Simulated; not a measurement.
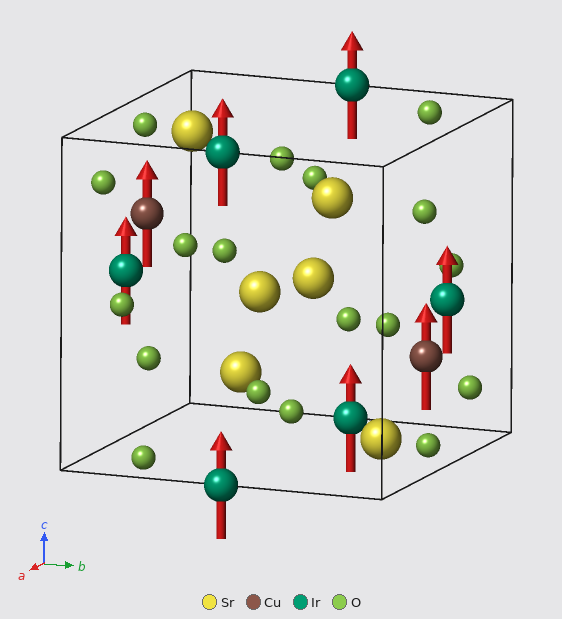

Spheres-only drawing of the structure, looking slightly off an axis. The simulation cell is outlined; an atom on or near a face, edge or corner is repeated at each equivalent position. Arrows are the site magnetic moments above 0.25 μB (those induced on non-metal atoms are left out); longer means larger, and red and blue are up and down (without spin-orbit coupling the axis itself is arbitrary).

This is the state reached for Sr3CuIrO6. Method: DFT PBE, scalar-relativistic, plane waves, PAW; plane-wave cutoff 420 eV, a 6×6×6 grid in reciprocal space, Gaussian smearing of 0.1 eV, collinear spins.

### What is the magnetic arrangement?

Ferromagnetic (within this cell). Site moments: 2 Cu +0.5 μB and 2 Ir +0.5 μB. The net spin moment of the whole cell is 3.9 μB, including what lies between the atoms and on sites without an arrow.

The structure comes from a structure as deposited in the Crystallography Open Database. The structure drawn was relaxed with the program, DFT PBE, scalar-relativistic, plane waves, PAW.

Run time: the PBE cell relaxation behind this (22 atoms in its input) took 23 min (wall time) on 4 threads of Intel Xeon 6975P-C (Granite Rapids), with a peak memory of 3.7 GiB. The host was shared, and the program was a development build.
